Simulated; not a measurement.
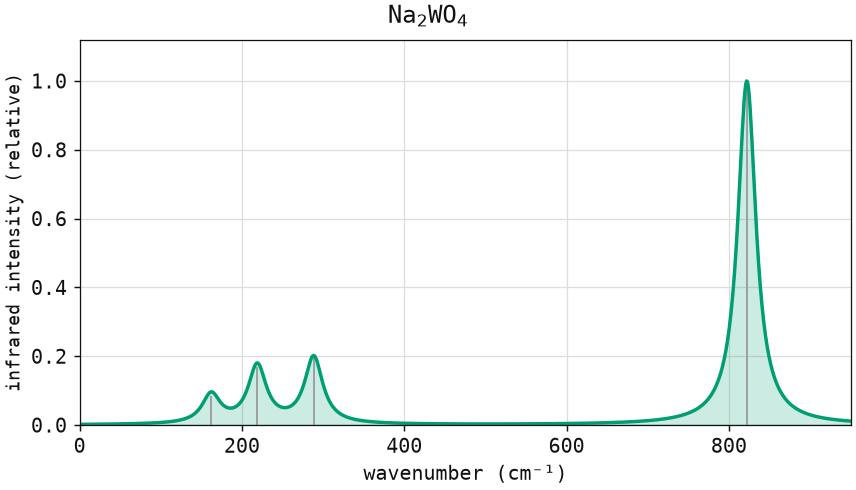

The plot gives the computed infrared spectrum of the zone-centre phonons for Na₂WO₄, space group Fd-3m (No. 227). Lines are broadened by Lorentzians of 27 cm⁻¹ full width; the spectrum is scaled to its strongest line. These are zero-field (TO) frequencies; inactive modes don't show.

Starting cell:
```
CELL_PARAMETERS angstrom
0.00000 4.55489 4.55489
4.55489 0.00000 4.55489
4.55489 4.55489 0.00000
ATOMIC_POSITIONS crystal
Na 0.62500 0.62500 0.62500
Na 0.12500 0.62500 0.62500
Na 0.62500 0.62500 0.12500
Na 0.62500 0.12500 0.62500
W 0.00000 0.00000 0.00000
W 0.25000 0.25000 0.25000
O 0.88672 0.88672 0.88672
O 0.91016 0.36328 0.36328
O 0.88672 0.88672 0.33984
O 0.36328 0.91016 0.36328
O 0.33984 0.88672 0.88672
O 0.36328 0.36328 0.36328
O 0.88672 0.33984 0.88672
O 0.36328 0.36328 0.91016
```

How it was computed, with an electronic-structure code: infrared-active and silent optical phonons at the zone centre of an insulator with atoms at rest in the given cell, intensity summed over the level, zero macroscopic field, imaginary frequencies are negative; PAW. Level: PBEsol, no spin polarisation.

wave cutoff 420 eV; k mesh 4×4×4; occupations fixed; pressure 0 GPa.

### Which are the strongest infrared lines?

The strongest infrared line is at 822.1 cm⁻¹, followed by 288.4 (19 % of it), 218.9 (17 % of it) and 162.1 (8 % of it).

Timing: the PBEsol phonon run behind this took 46 s (wall time) on 4 threads of Intel Xeon Platinum 8581C (Emerald Rapids), with a peak memory of 1.8 GiB. Command: `dft run input.yaml --threads 4 --pin off --max-ram 12288MiB --backend cpu --events-out ev --progress --plain --runs-dir out`. The host was shared, so the time is rough. The program was a development build.
